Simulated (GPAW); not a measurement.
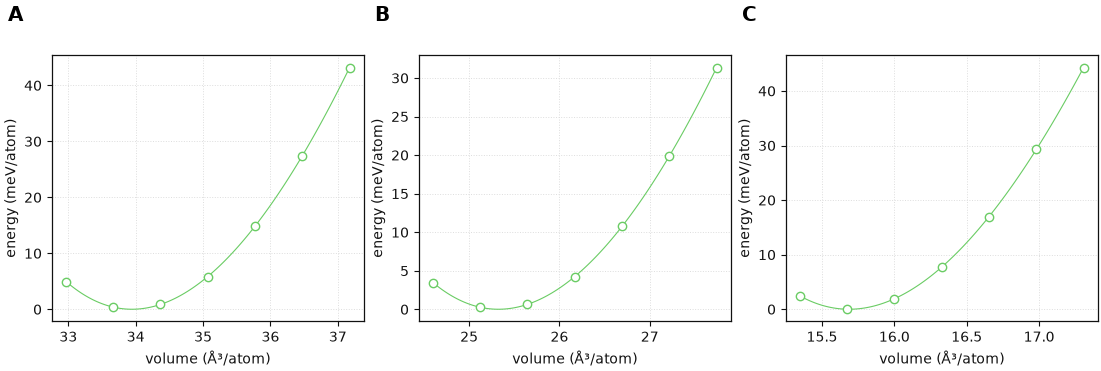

Each panel shows the energy against volume for one of these solids: BaO₂, I4/mmm (No. 139); Bi, R-3m (No. 166); MgSe, F-43m (No. 216).

Calculation (GPAW 26.7.0): PAW DFT in plane waves, on a grid or in atomic orbitals, no spin polarisation; energies at scaled volumes of the given cell, shape and fractions fixed, counted from the fit's minimum, third-order Birch-Murnaghan fit. Level: LDA.

### Match the panels to the solids.

A is Bi (energy from 0.38 meV/atom to 43.19 meV/atom, V0 33.94 Å³/atom, B0 53.4 GPa); B is MgSe (energy from 0.26 meV/atom to 31.36 meV/atom, V0 25.32 Å³/atom, B0 50.9 GPa); C is BaO₂ (energy from 0.00 meV/atom to 44.30 meV/atom, V0 15.69 Å³/atom, B0 102 GPa).

For BaO₂, limits of the calculation: shape and atomic fractions are frozen while scaling, which makes layered, chain and framework solids too stiff.

For Bi, limits of the calculation: spin-orbit coupling left out, heavy elements; shape and atomic fractions are frozen while scaling, which makes layered, chain and framework solids too stiff.

Cost: 3 timed runs behind this (LDA equation of state; inputs of 2 to 3 atoms) needed 1.8 to 5.6 min of wall time each, on one thread of various AMD EPYC and Intel Xeon processors. The hosts were shared, so the times are rough.
